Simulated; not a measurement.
**Mo3Si: 6 runs along one coordinate**

System: Mo3Si (Pmm2, 8 atoms in the cell).
Method: DFT PBEsol, scalar-relativistic, plane waves, PAW, no spin polarisation.

The 6 runs differ only in the geometry, by a shift of atoms along one path in a fixed cell. The shift s is measured from run 4: Si1 moves along the Cartesian direction (0.00, 0.00, 1.00). The structure derives from an entry of the Crystallography Open Database.

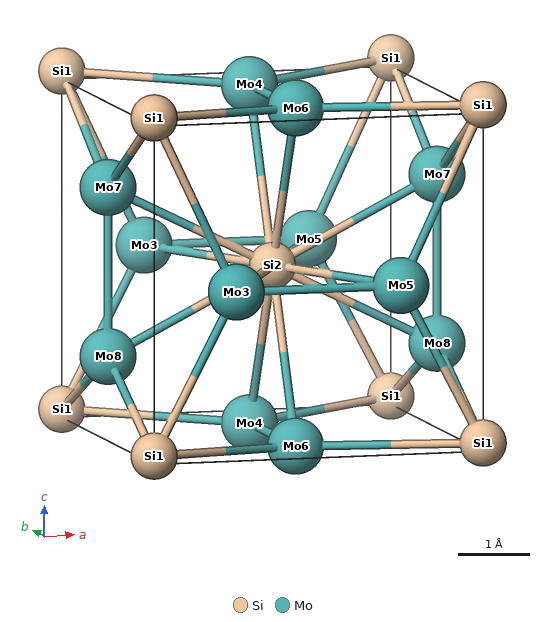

Figure 1. The structure of run 4 (ball-and-stick view of the cell of the calculation, seen slightly off an axis; atoms are numbered from 1 in the order of the input). An atom can appear more than once, as a periodic image.

### Input of run 4
```yaml
crystal:
  lattice:
    - [4.8615851671, 0.0, 0.0]
    - [0.0, 4.8615851671, 0.0]
    - [0.0, 0.0, 4.8615851671]
  atoms:
    - { symbol: Si, position: [0.0, 0.0, 0.0246833072] }
    - { symbol: Si, position: [0.5, 0.5, 0.5] }
    - { symbol: Mo, position: [0.25, 0.0, 0.5] }
    - { symbol: Mo, position: [0.5, 0.75, 0.0] }
    - { symbol: Mo, position: [0.75, 0.0, 0.5] }
    - { symbol: Mo, position: [0.5, 0.25, 0.0] }
    - { symbol: Mo, position: [0.0, 0.5, 0.75] }
    - { symbol: Mo, position: [0.0, 0.5, 0.25] }
basis:
  ecutwfc: 420
kpoints:
  mp_grid: { grid: [8, 8, 8] }
hamiltonian:
  xc: pbesol
scf:
  occupations: { method: gaussian, width: 0.15 }
output:
  forces: true
  stress: true
  eigenvalues: true
```

Command:
```bash
dft run input.yaml --threads 2 --pin off --max-ram 5120MiB --backend cpu --events-out ev --progress --plain --runs-dir out
```

Lattice vectors (Å) and fractional positions of run 4:
```
   4.861585    0.000000    0.000000
   0.000000    4.861585    0.000000
   0.000000    0.000000    4.861585
Si  0.000000  0.000000  0.024683
Si  0.500000  0.500000  0.500000
Mo  0.250000  0.000000  0.500000
Mo  0.500000  0.750000  0.000000
Mo  0.750000  0.000000  0.500000
Mo  0.500000  0.250000  0.000000
Mo  0.000000  0.500000  0.750000
Mo  0.000000  0.500000  0.250000
```

Run 2 differs from it as follows:
```diff
-    - { symbol: Si, position: [0.0, 0.0, 0.0246833072] }
+    - { symbol: Si, position: [0.0, 0.0, -0.0370249608] }
```

### Results, with one run withheld

```tsv
run	shift s of Si1 (Å)	free energy per atom, from the lowest run given (meV)	pressure (GPa)	force along the path (eV/Å)
1	−0.4200	57.57	2.12	3.380
2	−0.3000	?	?	?
3	−0.1800	0.00	0.11	0.603
4	0.0000	6.84	0.36	−1.225
5	0.1200	35.21	1.36	−2.595
6	0.1500	45.65	1.72	−2.977
```

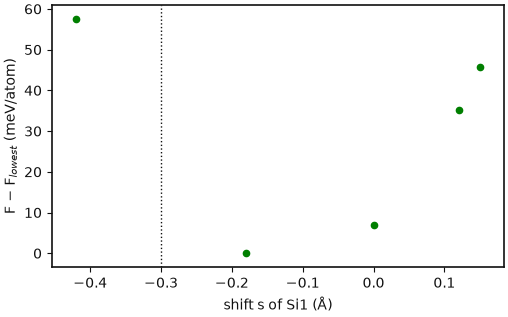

Figure 2. Free energy per atom of the runs given; the dotted line marks run 2.

What should run 2 give?

A cubic polynomial in the coordinate, fitted to the 5 runs given, misses them by at most 0.15 meV per atom. With x = s + 0.0660, it reads F = −0.71289 + 69.366 x + 666.79 x² + 16.329 x³ (meV per atom). At run 2 it gives 19.36 meV per atom, and the run itself gives 18.46. The slope of the fit gives a force −dF/ds of 1.920 eV/Å along the path (summed over the atoms that move), and the printed forces give 1.883 eV/Å. The fit has its minimum at s = −0.1181 Å. The fit misses that run by 0.90 meV per atom.

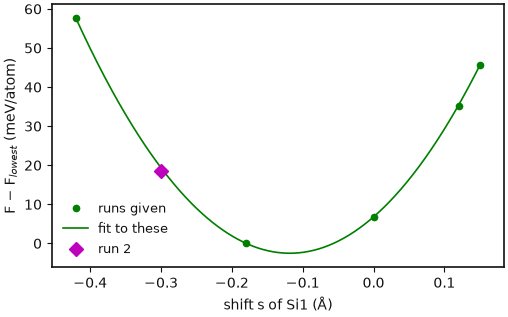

Figure 3. The fit and the withheld run.

### Output, shortened to warnings, some set-up lines, iterations and results (run 2)
```
Basis set: ecut = 420 eV, 2205 PW (Γ), exchange–correlation on 72×72×72 points (8 copies of the dense FFT grid, shifted against one another)
Symmetry: 4 space group operations
k-points: 125 of 512 (time reversal used)
Initial density: superposition of atomic densities (neutral atoms: chi_scale 0, normalization atom), corrected by the library's trained network
[...]
SCF iter   1: F=—  HF=-30630.624250 eV  |F-HF|=—  |Δ(HF+E_count)|=         —  Δρ=5.95e-3  dr2=2.58e-2  ethr=1.77e-3  ⟨swp⟩=5.3  Hψ=23957  notcnv=0
SCF iter   2: F=—  HF=-30630.619224 eV  |F-HF|=—  |Δ(HF+E_count)|=   5.03e-3  Δρ=3.15e-3  dr2=7.02e-3  ethr=2.80e-5  ⟨swp⟩=2.7  Hψ=13210  notcnv=0
SCF iter   3: F=—  HF=-30630.617385 eV  |F-HF|=—  |Δ(HF+E_count)|=   1.84e-3  Δρ=4.12e-4  dr2=1.76e-4  ethr=7.63e-6  ⟨swp⟩=2.5  Hψ=11967  notcnv=0
SCF iter   4: F=—  HF=-30630.617352 eV  |F-HF|=—  |Δ(HF+E_count)|=   3.26e-5  Δρ=5.32e-5  dr2=3.15e-6  ethr=1.91e-7  ⟨swp⟩=2.0  Hψ=9353  notcnv=0
SCF iter   5: F=—  HF=-30630.617305 eV  |F-HF|=—  |Δ(HF+E_count)|=   4.77e-5  Δρ=1.00e-5  dr2=6.92e-8  ethr=3.43e-9  ⟨swp⟩=2.0  Hψ=9650  notcnv=0
SCF iter   6: F=-30630.617305 eV  HF=-30630.617305 eV  |F-HF|=8.62e-10  |Δ(HF+E_count)|=   8.37e-9  Δρ=1.52e-6  dr2=2.07e-9  ethr=7.52e-11  ⟨swp⟩=6.3  Hψ=25810  notcnv=0
SCF 1 converged in 6 iterations: F = -30630.617305 eV  dr2 = 2.07e-9
SCF converged after 6 iterations
Free energy (F): -30630.617305 eV
Harris-Foulkes:  -30630.617305 eV  (|F-HF|=8.62e-10)
Internal energy: -30630.569681 eV  (E = F + TS)
E sigma→0 (E₀):  -30630.593493 eV
Entropy (-TS):   -0.047624 eV (-5.953 meV/atom)
Fermi energy:    20.004845 eV
--- Per-component energies (eV) ---
  E_band       = -319.396581
  E_kinetic    = 2750.447320
  E_local      = -5460.849448  (includes V_loc(G=0)·N_el)
  E_nonlocal   = 920.884234
  E_hartree    = 1912.708496
  E_xc         = -1212.554206
  E_vxc        = -1476.226688  (∫ρ·V_xc dr)
  E_paw        = -19863.200005  (= ΣΔE_a)
  E_vpaw       = -879.068215  (= ΣTr[D̂ρ^β])
  E_aug_tail   = 0.000252  (compensation charges beyond the density's cutoff)
  E_ewald      = -9679.325239
  E_core_change = 1.318917  (= ΣΔE_core)
  E_smearing   = -0.047624  (= −TS)
  E_closure    = 0.000000  (closes the sum)
  Σ components = -30630.617305   (vs F -30630.617305, Δ=0.00e0)
--- Forces (eV/Å), atoms counted from 1 ---
  atom   1  Si     0.00000000     0.00000000     1.88260301
  atom   2  Si     0.00000000     0.00000000    -0.11517314
  atom   3  Mo     0.13723322     0.00000000    -0.74425270
  atom   4  Mo     0.00000000     0.00205039    -0.01421312
  atom   5  Mo    -0.13723322     0.00000000    -0.74425270
  atom   6  Mo     0.00000000    -0.00205039    -0.01421312
  atom   7  Mo     0.00000000     0.00000000    -0.12901996
  atom   8  Mo     0.00000000     0.00000000    -0.12149163
  max |Σ_I F_I| component: 1.34e-5 eV/Å
--- Stress (GPa, compression-positive) ---
        0.421714       0.000000       0.000000
        0.000000       0.372090       0.000000
        0.000000       0.000000       1.521414
  P = ⅓ Tr σ = 0.7717 GPa (7.717 kbar)
```

Time and hardware: 6 timed runs behind this (PBEsol single point; inputs of 8 atoms) took 26 to 30 s of wall time each (median 28 s), on 2 threads of Intel Xeon Platinum 8488C (Sapphire Rapids). The hosts were shared, so the times are rough. The program was a development build.
